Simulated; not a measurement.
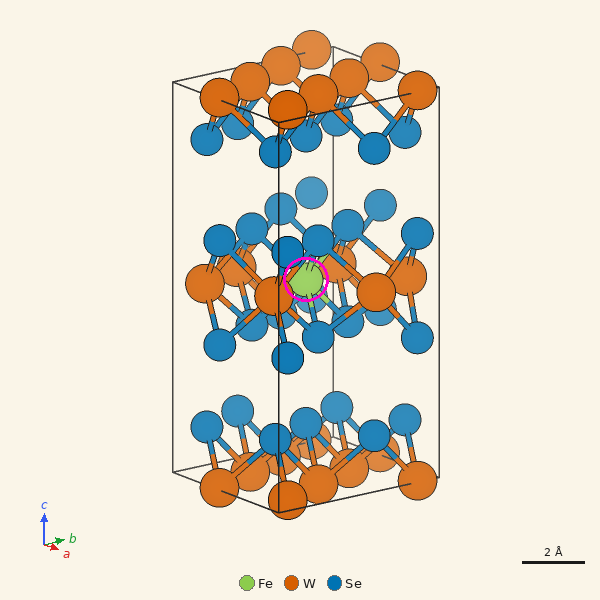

Crystal structure, ball-and-stick style, seen slightly off an axis. The edges of the supercell are marked. The host is WSe2, in a cell of 42 sites, and the cell is neutral. A ring marks the defect's site.

What defect is present?

Answer. Iron on a tungsten site (a substitutional impurity). It is bonded to six Se in a trigonal prismatic arrangement at about 2.4 Å. Not all metal-metal contacts are counted.

Method used: DFT PBE+D3(BJ), scalar-relativistic, plane waves, PAW. It ran with a basis cut at 420 eV, k-point mesh 2×2×2, Gaussian smearing of 0.01 eV, collinear spins.

Is the defect spin-polarised?

Answer. Yes, 2.0 μB in the cell.

The atoms were relaxed in the host's cell with the program, DFT PBE+D3(BJ), scalar-relativistic, plane waves, PAW.

Cost: the PBE+D3(BJ) relaxation behind this (42 atoms in its input) needed 4.7 min (wall time) on 4 threads of Intel Xeon 6975P-C (Granite Rapids), with a peak memory of 6 GiB. The machine was shared, and the program was a development build.
